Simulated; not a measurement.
Input file:

```
crystal:
  lattice:
    - [-4.4266922703, 0.0, 0.0]
    - [0.0, 0.0, -4.8089842275]
    - [0.0, -8.8533845406, 0.0]
  atoms:
    - { symbol: C, position: [0.5, 0.5, 0.25] }
    - { symbol: C, position: [0.5, 0.5, 0.75] }
    - { symbol: C, position: [0.0, 0.0, 0.5] }
    - { symbol: C, position: [0.0, 0.0, 0.0] }
    - { symbol: O, position: [0.6867475125, 0.5, 0.1566262438] }
    - { symbol: O, position: [0.6867475125, 0.5, 0.6566262438] }
    - { symbol: O, position: [0.3132524875, 0.5, 0.3433737562] }
    - { symbol: O, position: [0.3132524875, 0.5, 0.8433737562] }
    - { symbol: O, position: [0.8132524875, 0.0, 0.4066262438] }
    - { symbol: O, position: [0.8132524875, 0.0, 0.9066262438] }
    - { symbol: O, position: [0.1867475125, 0.0, 0.0933737562] }
    - { symbol: O, position: [0.1867475125, 0.0, 0.5933737562] }
basis:
  ecutwfc: 420
kpoints:
  mp_grid: { grid: [6, 6, 4] }
hamiltonian:
  xc: pbe
  dispersion: d3bj
scf:
  occupations: { method: gaussian, width: 0.05 }
output:
  forces: true
  stress: true
  eigenvalues: true
  write_density: true
  write_potential: true
  elf: true
  volumetric_format: npy
```

Launched as:

```sh
dft run input.yaml --threads 2 --pin off --max-ram 5120MiB --backend cpu --events-out ev --progress --plain --runs-dir out
```

Space group P4₂/mnm; a structure from a database of computed crystals, not necessarily the ambient phase.

Level of theory: DFT PBE+D3(BJ), scalar-relativistic, plane waves, PAW.

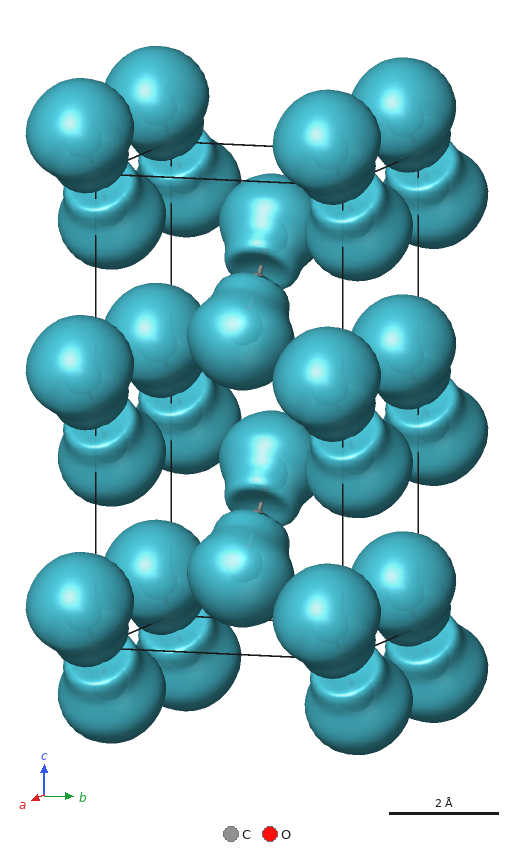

CO$_{2}$. Isosurface of the ELF at 0.65 (cyan), seen slightly off an axis. Only the valence region is drawn (cores and ρ < 0.01 e/Å³ removed). Sticks mark near contacts.

In a PAW calculation such maps are meaningful between the atoms, not at the nuclei.

Question: What do the ELF domains correspond to?

Answer: The ELF exceeds this value in eight regions on O in which the atom's valence shell and bonds are merged, counted in one cell of 12 atoms. Regions shared between cells count once.

Values along the shortest contacts:
C–O (1.17 Å): the ELF peaks at about 0.80 between the atoms (inside overlapping PAW spheres, so only a guide) (a short, multiple covalent bond).

Run time: the PBE+D3(BJ) single point behind this (12 atoms in its input) took 12 s of wall time on 2 threads of Arm Neoverse V2, with a peak memory of 0.58 GiB. The host was shared, so the time is rough. The program was a development build.
